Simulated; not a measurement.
A structure file:

```cif
data_structure
_symmetry_space_group_name_H-M 'P 1'
_symmetry_Int_Tables_number 1
_cell_length_a 3.4565
_cell_length_b 3.4565
_cell_length_c 18.5823
_cell_angle_alpha 90.000
_cell_angle_beta 90.000
_cell_angle_gamma 120.000
_cell_volume 192.27
loop_
_atom_site_label
_atom_site_type_symbol
_atom_site_fract_x
_atom_site_fract_y
_atom_site_fract_z
_atom_site_occupancy
K1 K 0.00000 0.00000 0.00000 1
Y1 Y 0.66667 0.33333 0.83333 1
O1 O 0.33333 0.66667 0.89539 1
O2 O 0.00000 0.00000 0.77127 1
K2 K 0.66667 0.33333 0.33333 1
Y2 Y 0.33333 0.66667 0.16667 1
O3 O 0.00000 0.00000 0.22873 1
O4 O 0.66667 0.33333 0.10461 1
K3 K 0.33333 0.66667 0.66667 1
Y3 Y 0.00000 0.00000 0.50000 1
O5 O 0.66667 0.33333 0.56206 1
O6 O 0.33333 0.66667 0.43794 1
```

### Interpret the file: composition, symmetry and coordination.

Formula: KYO2. The structure has R-3m (No. 166) symmetry and a rhombohedral (trigonal R) lattice. Type of structure: α-NaFeO₂ type. With Z = 3, the cell contains 3 K, 3 Y, 6 O. Around each K lie six O in a distorted octahedral arrangement at 2.79 Å. Y bonds to six O in a distorted octahedral arrangement at 2.30 Å. Each O is bonded to three K and three Y in a distorted octahedral arrangement (2.79 Å to K, 2.30 Å to Y). With all bonds counted the structure is a three-dimensional framework. Leaving out the bonds to K, what remains is YO2 layers parallel to (001).

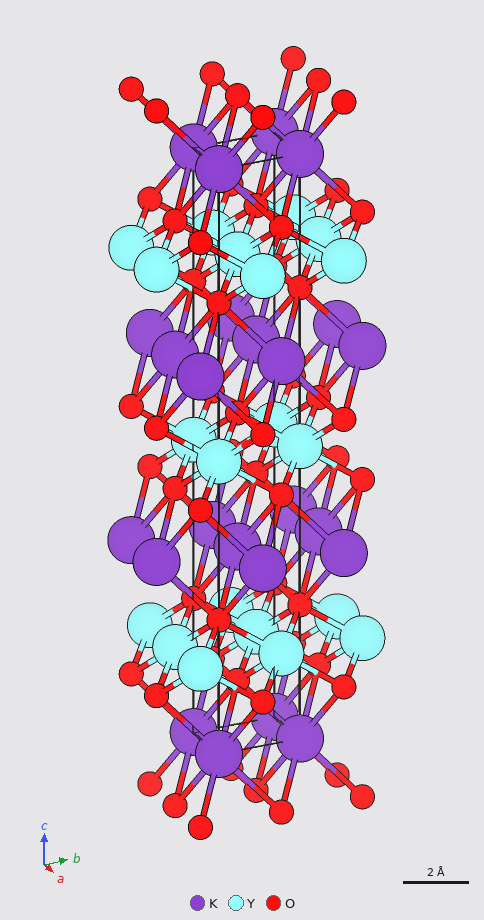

The image is a ball-and-stick drawing of a crystal, viewed slightly off an axis. The conventional unit cell is outlined; an atom on or near a face, edge or corner is repeated at each equivalent position. Every bond is drawn to its end, so some atoms lie outside the box. Colours: potassium purple, yttrium teal, oxygen red.

Origin of the cell: a structure listed in the Materials Project. Earlier steps of the study may have refined or changed the cell and positions. It was run through an electronic-structure code as a DFT input.

Timing: the r2SCAN single point behind this (4 atoms in its input) took 2.3 s of wall time on 2 threads (processor not recorded). The program was a development build.
